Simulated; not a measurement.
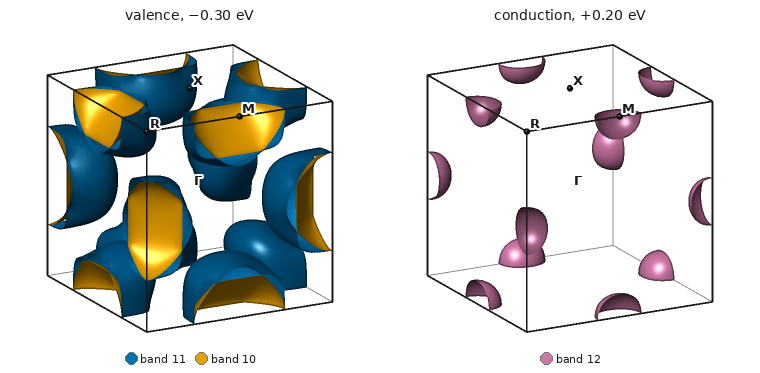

CsCaH3 in space group Pm-3m: constant-energy surfaces at both band edges (energies from each edge).

Level of theory: DFT PBEsol, scalar-relativistic, plane waves, PAW; levels and slopes on a dense k mesh at the converged density. No spin polarisation. Mesh 24×24×24, interpolated with the band slopes. The geometry was not relaxed. The cell comes from a database of computed structures, not from a measurement.

Masses come from a second pass at points close to the extrema; at the energies drawn a band may no longer be parabolic.

> Is the gap direct or indirect, and how large does the calculation make it?

The gap is direct, 2.95 eV at this level of theory (semilocal functionals give gaps that are too small, and can reorder valleys that lie close).

> Give the valleys and their effective masses.

Valence band (extrema up to 0.30 eV from the edge): three equivalent maxima at M, two bands meeting there. Band 11 forms the valence edge; band 10 meets it there.
Conduction band (extrema up to 0.20 eV from the edge): three equivalent minima at M, principal masses 0.44, 0.44 and 0.48 mₑ. Band 12 forms the conduction edge.

Where one band's surface lies inside another's, the outer one hides all or part of it.

Spin-orbit coupling, left out here, can change the gap, its kind, the place of the band edges and the masses, since the compound holds Cs.

Cost: 30 s on 2 threads of Arm Neoverse N1, with other jobs on the host, peak memory 0.61 GiB.
